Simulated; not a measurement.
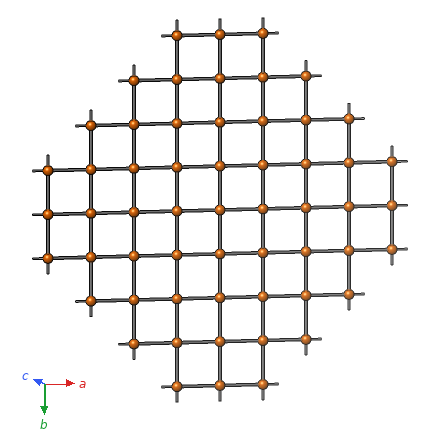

A cut-out of a periodic net derived from a crystal structure. Nodes are coloured by topological kind. One layer is drawn. Edges to nodes outside the piece are drawn as stubs.

**Classify the net: periodicity, connectivity, name.**

A uninodal 4-connected, two-periodic (layers) net. It is the sql net, known from the square lattice.

**Give point symbol and coordination sequence.**

4^4.6^2, sequence 4, 8, 12, 16, 20, 24.

Origin of the net. The compound is BaBiClO₂ (space group I4mm, No. 107), taken as the input geometry of an electronic-structure calculation (not necessarily at equilibrium). Bonds are taken as Bi–O below 2.5 Å; Ba is left out of the net, as the electropositive filling of the structure. The graph is simplified in the usual way: terminal and isolated atoms are pruned, two-connected atoms become edges. Bi is a 4-connected node. O becomes part of the edges. Cl drops out.

Time and hardware: the PBEsol single point behind this (5 atoms in its input) was stopped at its time limit after 35 s of wall time on one thread (processor not recorded). The program was a development build.
